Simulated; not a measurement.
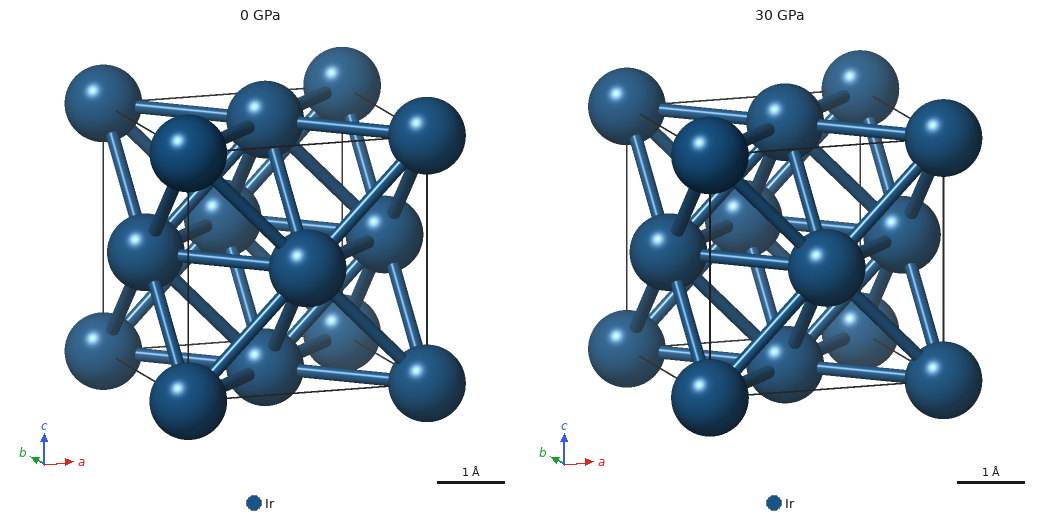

Ir, face-centred cubic (Cu type), space group Fm-3m (No. 225), relaxed (cell and atoms) under a series of hydrostatic pressures; the conventional cell is drawn at the lowest and the highest, to one scale (sticks follow a distance rule). The start was a measured structure from the Crystallography Open Database.

Alike in all runs: unnamed code; functional PBEsol; potentials built-in PAW; cutoff 420 eV; k mesh 12 × 12 × 12 on the run's cell of 1 atom; occupations fermi-dirac, width 0.05 eV; no spin polarisation; no spin-orbit coupling.

| pressure (GPa) | volume (Å³/atom) | a (Å) |
| --- | --- | --- |
| 0.0 | 14.034 | 3.829 |
| 2.0 | 13.962 | 3.822 |
| 5.0 | 13.859 | 3.813 |
| 10.0 | ? | ? |
| 20.0 | 13.404 | 3.771 |
| 30.0 | 13.143 | 3.746 |

**What equation of state do the given rows imply, and what volume does it predict for the missing row?**

The fit gives V0 = 14.03 Å³/atom, B0 = 388 GPa and B0′ = 5.0, which puts the volume at 10.0 GPa at 13.70 Å³/atom. The run gave volume 13.697 Å³/atom; a 3.798 Å.

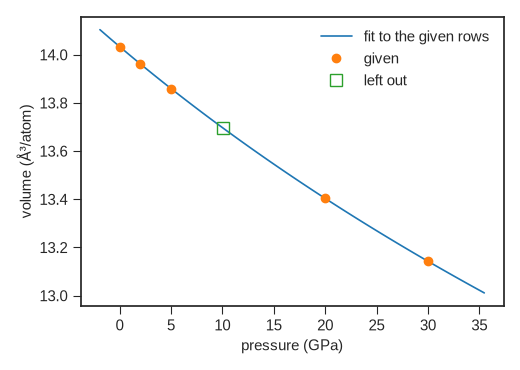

Volume against pressure, with the fit. The structure was kept in its own symmetry, so a change to another phase within this range wouldn't be seen.

Caveat: the plane-wave basis is chosen anew once the cell has moved, so the energies of steps on either side of that aren't comparable; spin-orbit coupling is left out, which matters for Ir, if less for volumes and forces than for levels.

Run times: 6 timed runs behind this (PBEsol cell relaxation) took 1.9 to 3.6 s of wall time each (median 2.3 s), on 2 threads of Arm Neoverse V2. Launch command: `dft run input.yaml --threads 2 --pin off --max-ram 5632MiB --backend cpu --events-out ev --progress --plain --runs-dir out`. The hosts were shared with other jobs. The program was a development build.
